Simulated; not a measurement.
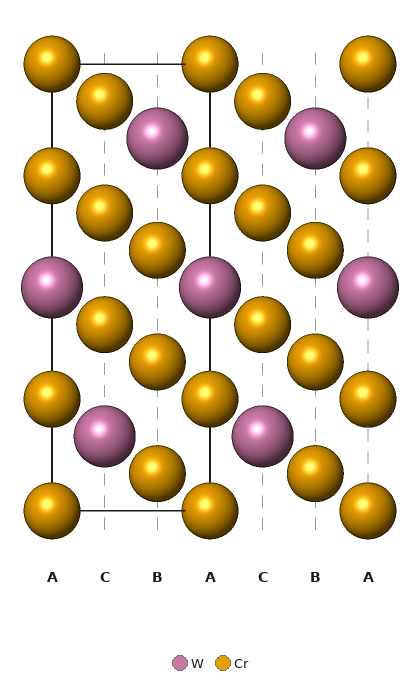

The picture looks along a close-packed row of the hexagonal mesh; [111] points upwards. The dashed lines mark the three columns A (0, 0), B (1/3, 2/3) and C (2/3, 1/3). The box is the hexagonal cell of the face-centred cubic lattice. The sequence starts with the first layer at or above the cell's origin.

Cr₃W: the end point of a relaxation with DFT PBE, scalar-relativistic, plane waves, PAW.

Q: Give the sequence of layers in one repeat, with element and column.

A: Cr(A) – Cr(B) – W(C) – Cr(A) – Cr(B) – Cr(C) – W(A) – Cr(B) – Cr(C) – Cr(A) – W(B) – Cr(C) (twelve layers in 10.23 Å).

Heights of the layers:

| layer | atoms (column) | height (Å) | to next (Å) |
| --- | --- | --- | --- |
| 1 | Cr(A) | 0.00 | 0.85 |
| 2 | Cr(B) | 0.85 | 0.85 |
| 3 | W(C) | 1.70 | 0.85 |
| 4 | Cr(A) | 2.56 | 0.85 |
| 5 | Cr(B) | 3.41 | 0.85 |
| 6 | Cr(C) | 4.26 | 0.85 |
| 7 | W(A) | 5.11 | 0.85 |
| 8 | Cr(B) | 5.96 | 0.85 |
| 9 | Cr(C) | 6.82 | 0.85 |
| 10 | Cr(A) | 7.67 | 0.85 |
| 11 | W(B) | 8.52 | 0.85 |
| 12 | Cr(C) | 9.37 | 0.85 |

Time and hardware: the PBE cell relaxation behind this (4 atoms in its input) needed 67 s (wall time) on one thread of AMD EPYC 7R43 (Zen 3), with a peak memory of 0.59 GiB. The host was shared, so the time is rough. The program was a development build.
